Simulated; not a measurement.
System: rocksalt NbC, space group Fm-3m, 2 atoms in the primitive cell.

```xyz
2
Lattice="0.0000 2.2346 2.2346 2.2346 0.0000 2.2346 2.2346 2.2346 0.0000" Properties=species:S:1:pos:R:3 pbc="T T T"
Nb    0.0000    0.0000    0.0000
C     2.2346    2.2346    2.2346
```

PBE, built-in PAW, no spin polarisation, no spin-orbit coupling, 10×10×10 k mesh, 420 eV cutoff, Fermi-Dirac smearing of 0.05 eV.

What will the band structure look like? The path is Γ–X–W–K–Γ–L–U–W–L–K|U–X.

A metal: 3 bands cross the Fermi level along this path. Bands cross the Fermi level on Γ–X, X–W, W–K, K–Γ, Γ–L, L–U, U–W and L–K, and not on W–L and U–X. At L the nearest levels lie 5.06 eV below and 2.20 eV above the Fermi level.

The k mesh is thin for a metal, so its Fermi level is uncertain. The cell is at 3 GPa in this functional.

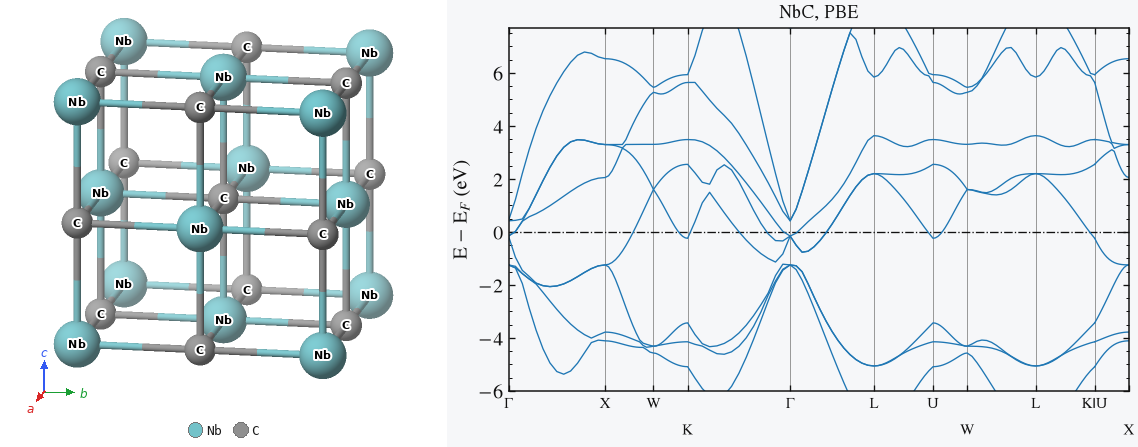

Band structure, beside the structure. Energies are counted from the Fermi level.

Run time: a run of the PBE band structure behind this (2 atoms in its input) took 1.9 s on one thread of Intel Xeon at 2.3 GHz, with a peak memory of 0.32 GiB. The host was shared, so the time is rough. The program was a development build.
